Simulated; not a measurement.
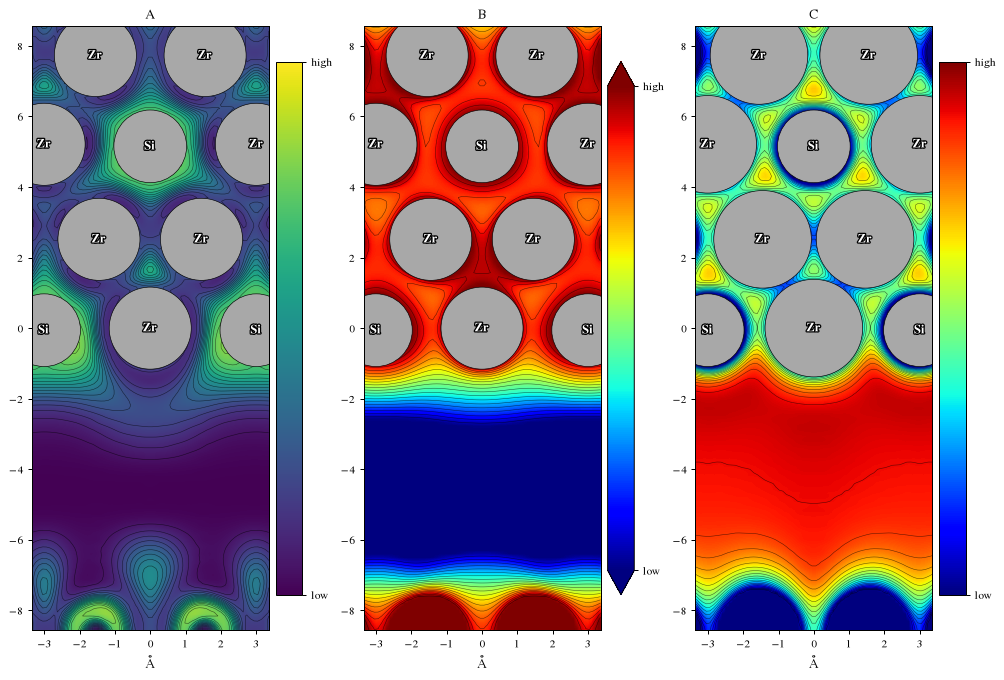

Zr3Si: 3 fields on the (100) plane of the conventional cell, with unlabelled colour scales. Grey discs cover the atomic cores.

Space group Pmma; a cell that goes back to a database of computed crystals (as listed there, or changed since), not necessarily the ambient phase; not relaxed (largest force 0.5 eV/Å); computed pressure about −3 GPa in this cell.

Computed with DFT PBEsol, scalar-relativistic, plane waves, PAW.

**Which field does each panel show? The fields are: electron localisation function, electrostatic potential energy of an electron and valence pseudo-density.**

Panel A: electron localisation function. Panel B: valence pseudo-density. Panel C: electrostatic potential energy of an electron (low next to the atoms, rising into the space between them). From the grid: Zr–Zr (2.91 Å): the density is about 0.26 e/Å³ at the midpoint; the ELF is about 0.25 at the midpoint (no shared electron pair shows on this line). Zr–Zr (3.11 Å): the density is about 0.21 e/Å³ at the midpoint; the ELF is about 0.25 at the midpoint; no localised pair shows between them.

The PBEsol single point behind this (16 atoms in its input) took 2.5 min (wall time) on 2 threads of Intel Xeon Platinum 8259CL (Skylake/Cascade Lake), with a peak memory of 2.2 GiB. The host was shared with other jobs. The program was a development build.
